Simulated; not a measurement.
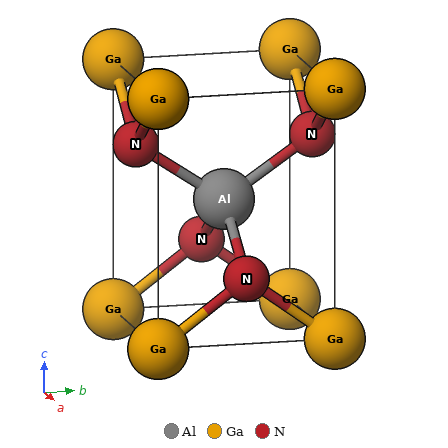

System: AlGaN₂, space group P-4m2 (No. 115). The picture shows the conventional cell.

Input file:
```
crystal:
  lattice:
    - [3.1424420919, 0.0, 0.0]
    - [0.0, 3.1424420919, 0.0]
    - [0.0, 0.0, 4.4237188307]
  atoms:
    - { symbol: Al, position: [0.5, 0.5, 0.5] }
    - { symbol: Ga, position: [0.0, 0.0, 0.0] }
    - { symbol: "N", position: [0.5, 0.0, 0.739662141] }
    - { symbol: "N", position: [0.0, 0.5, 0.260337859] }
kpoints:
  mp_grid: { grid: [6, 6, 6] }
hamiltonian:
  xc: pbesol
scf:
  occupations: { method: fixed }
phonons:
  method: dfpt
  dielectric: true
  qpoints: [[0, 0, 0]]
  rigid_motions: translations
```

Launched with:
```bash
dft run input.yaml --threads 2 --pin off --max-ram 2211MiB --backend cpu --events-out ev --progress --plain --runs-dir out
```

Computed with an electronic-structure code: perturbation theory at the zone centre of a relaxed insulator, optical modes (intensities summed over a level), dielectric tensors and Born charges, a negative frequency is imaginary, spin-unpolarised plane waves. Level: PBEsol.

periodic directions 3; potentials PAW; wave cutoff 420 eV; k mesh 6×6×6.

Describe the result: the infrared spectrum of the zone-centre phonons.

The strongest infrared line is at 568.4 cm⁻¹, followed by 613.9 (79 % of it), 663.4 (64 % of it) and 435.1 (6 % of it).

```csv
frequency (cm⁻¹),degeneracy,infrared ((debye/Å)²/amu)
251.7,2,0.461
435.1,1,2.25
568.4,2,35.9
613.9,1,28.2
663.4,2,22.9
686.5,1,0
```

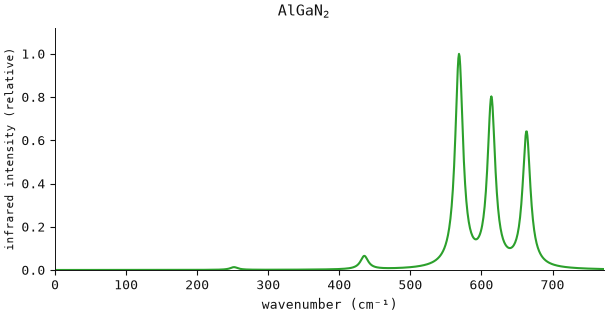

Lines are broadened by Lorentzians of 13 cm⁻¹ full width; the spectrum is scaled to its strongest line. These are zero-field (TO) frequencies; inactive modes don't show.

Keep in mind: response not fully shown to be converged on the k mesh.

The PBEsol phonon run behind this needed 49 s on 2 threads of Arm Neoverse V2, with a peak memory of 0.69 GiB. The host was shared with other jobs. The program was a development build.
